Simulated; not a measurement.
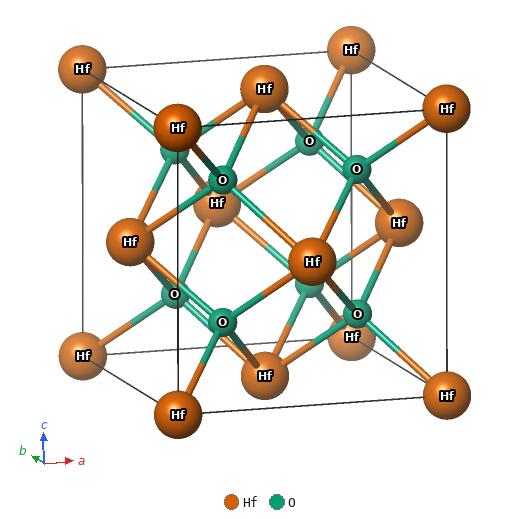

Structure drawing (ball-and-stick), viewed slightly off an axis. The drawn cell (a repeat of the simulation cell) is outlined; an atom on or near a face, edge or corner is repeated at each equivalent position.

Cell parameters: a = 5.186 Å, b = 5.186 Å, c = 5.339 Å, α = 89.70°, β = 90.30°, γ = 90.07°.

Sticks mark Hf–O up to 2.80 Å (cut-off distances).

Question: What ratio of elements does the structure have?

Answer: HfO₂. The cell holds 4 Hf, 8 O, counting shared atoms by their share.

Question: What are the neighbours of O?

Answer: Each O has four Hf in a tetrahedral arrangement at about 2.2 to 2.3 Å.

Question: What is the topology of the bonding, in broad terms?

Answer: The bonds build a three-dimensional framework.

Question: If the small displacements are ignored, what structure is it?

Answer: Strictly the space group is C2 (No. 5, within 0.01 Å). It is a distorted form of a face-centred cubic structure, space group Fm-3m (No. 225) within 0.25 Å: fluorite (CaF₂ type).

The cell started as a structure as deposited in the Crystallography Open Database. The cell was then strained or its atoms displaced on purpose. It went into a calculation with the program.

At this level of theory the cell isn't at rest (stretched, at -16 GPa), so its distances can differ from those at equilibrium, the more so the softer the solid.

Cost: the PBE single point behind this (3 atoms in its input) took 27 s of wall time on one thread (processor not recorded). Command: `dft run input.yaml --threads 1 --pin off --max-ram 1331MiB --backend cpu --events-out ev --progress --plain --runs-dir out`. The program was a development build.
